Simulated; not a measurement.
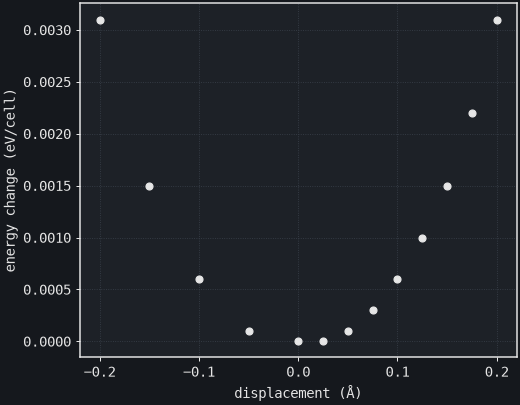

Plotted: energy change against displacement for NaCl, space group Pm-3m (No. 221).

Cell as given: a = 3.502 Å, b = 3.502 Å, c = 3.502 Å, α = 90.00°, β = 90.00°, γ = 90.00°; 2 atoms.

Computed with an electronic-structure code: all atoms of one element of a crystal moved along a line, all else fixed, by plane-wave density functional theory with PAW datasets, free energies less that of the undisturbed cell; scalar-relativistic. Level: LDA, no spin polarisation.

```csv
setting,value
wave cutoff,420 eV
k mesh,6×6×6
occupations,Gaussian
smearing width,0.05 eV
k shift,"(0, 0, 0) (mesh steps)"
start,as given
moved element,Cl
direction,"(-0.5774, -0.5774, -0.5774) (Cartesian unit vector)"
```

The points at displacement −0.15, −0.05, 0.1 and 0.2 follow from computed ones by symmetry.

Give the values behind the plot as a table.

```tsv
displacement (Å)	energy change (eV/cell)
-0.200	0.0031
-0.150	0.0015
-0.100	0.0006
-0.050	0.0001
0.000	0.0000
0.025	0.0000
0.050	0.0001
0.075	0.0003
0.100	0.0006
0.125	0.0010
0.150	0.0015
0.175	0.0022
0.200	0.0031
```

Note: reference crystal is not relaxed.

Time and hardware: 9 of the runs behind this (LDA single point; inputs of 2 atoms) needed 0.83 to 1.6 s of wall time each (median 1.5 s), on one thread (processor not recorded). The program was a development build.
